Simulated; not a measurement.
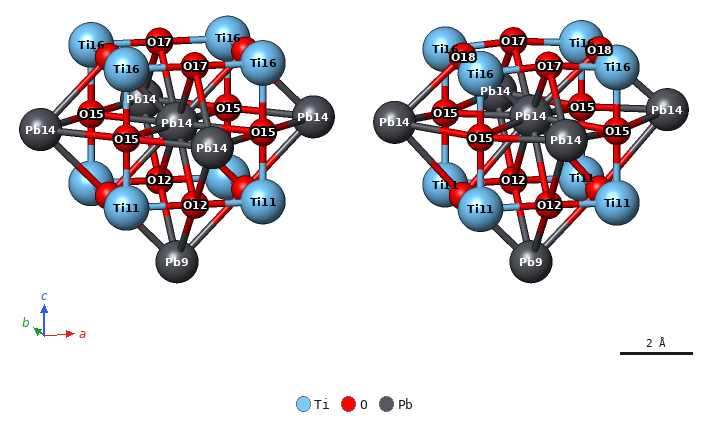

Two geometries of a slab of composition Ti4Pb3O11 (cut from the Pm-3m phase), drawn at one scale. One is the start of a relaxation, the other its converged end. The picture is a ball-and-stick view of the atoms within 4.2 Å of the atom that moves most (axes of the 2 × 2 repeat of the cell, outlined in the plane, without the vacuum (origin shifted)), seen slightly off an axis.

These are results of DFT PBEsol, scalar-relativistic, plane waves, PAW, not measurements. Set-up: plane-wave cutoff 420 eV; k-point mesh 7 × 7 × 1; occupations gaussian; smearing width 0.05 eV; no spin polarisation; dipole correction; atoms relaxed in a fixed cell; force threshold 0.02 eV/Å; at most 60 steps.

Q: Which geometry has the lower energy?

A: The right one is the relaxed one. Case: (1 0 0) slab, atoms relaxed. The slab is the (1 0 0) face of TiPbO3. The largest moves, 0.20 Å, are those of Pb atoms. Largest moves by element: Pb 0.20 Å, Ti 0.13 Å, O 0.03 Å. The lattice vectors keep their values. Near-neighbour distances that change, for instance: O–Ti 1.960 → 1.804 Å, O–Pb 2.771 → 2.924 Å, O–Pb 2.771 → 2.640 Å, O–Ti 1.960 → 2.026 Å. Bond angles that change, for instance: Ti–O–Ti 180.0° → 171.9°. After 4 accepted moves (5 points after the start) the energy has fallen by 0.553 eV per cell of the calculation. Largest force component: 2.5 eV/Å at the start, 0.0015 eV/Å at the end. The line search rejected the trial step at point 2 of the run, counted from 0.

Run time: the PBEsol relaxation behind this (18 atoms in its input) took 3.8 min of wall time on 2 threads of Arm Neoverse V1, with a peak memory of 0.95 GiB. Launch command: `dft run input.yaml --threads 2 --pin off --max-ram 5120MiB --backend cpu --events-out ev --progress --plain --runs-dir out`. The host was shared, and the program was a development build.
